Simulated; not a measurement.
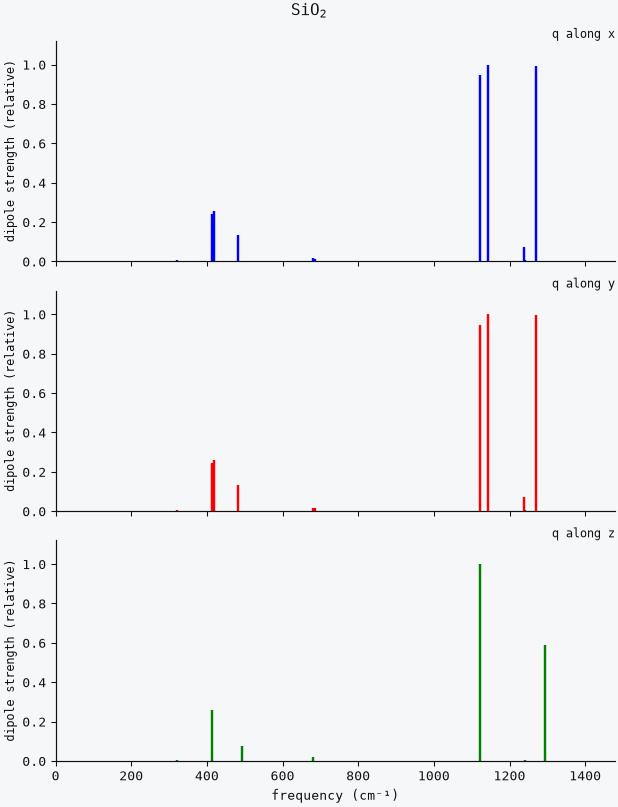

**Figure.** Polar optical modes, transverse and longitudinal, for each direction of approach to the zone centre for SiO₂, space group I4/mmm (No. 139). Each panel is scaled to its strongest line. Modes with imaginary frequency are left out of the spectrum.

Imaginary modes appear, the softest at 77.9i cm⁻¹, so the structure is dynamically unstable. Along x the polar lines lie at 412.4, 418.5, 482.3, 1121.5, 1144.2, 1238.0, 1270.6 cm⁻¹; along y the polar lines lie at 412.4, 418.5, 482.3, 1121.5, 1144.2, 1238.0, 1270.6 cm⁻¹; along z the polar lines lie at 412.4, 491.9, 1121.5, 1293.3 cm⁻¹ (lines above 2 % of the strongest).

Computed with an electronic-structure code: optical phonons of an insulator on the approach to the zone centre along x, y and z with the field of polar modes, imaginary frequencies are negative; plane waves with PAW datasets. Level: LDA, no spin polarisation.

- wave cutoff: 420 eV
- k mesh: 6×6×6
- occupations: fixed
- pressure: 0 GPa

Structure:
```
CELL_PARAMETERS angstrom
-4.45533 4.45533 2.60736
4.45533 -4.45533 2.60736
4.45533 4.45533 -2.60736
ATOMIC_POSITIONS crystal
Si 0.17694 0.17694 0.35387
Si 0.82306 0.17694 0.00000
Si 0.17694 0.82306 0.00000
Si 0.82306 0.82306 0.64613
O 0.50000 0.50000 0.50000
O 0.00000 0.50000 0.00000
O 0.50000 0.00000 0.00000
O 0.00000 0.00000 0.50000
O 0.00000 0.20894 0.20894
O 0.79106 0.00000 0.79106
O 0.20894 0.00000 0.20894
O 0.00000 0.79106 0.79106
```

The LDA phonon run behind this took 6.8 min (wall time) on 4 threads of Intel Xeon Platinum 8488C (Sapphire Rapids), with a peak memory of 3.9 GiB. The command was `dft run input.yaml --threads 4 --pin off --max-ram 12288MiB --backend cpu --events-out ev --progress --plain --runs-dir out`. The host was shared, and the program was a development build.
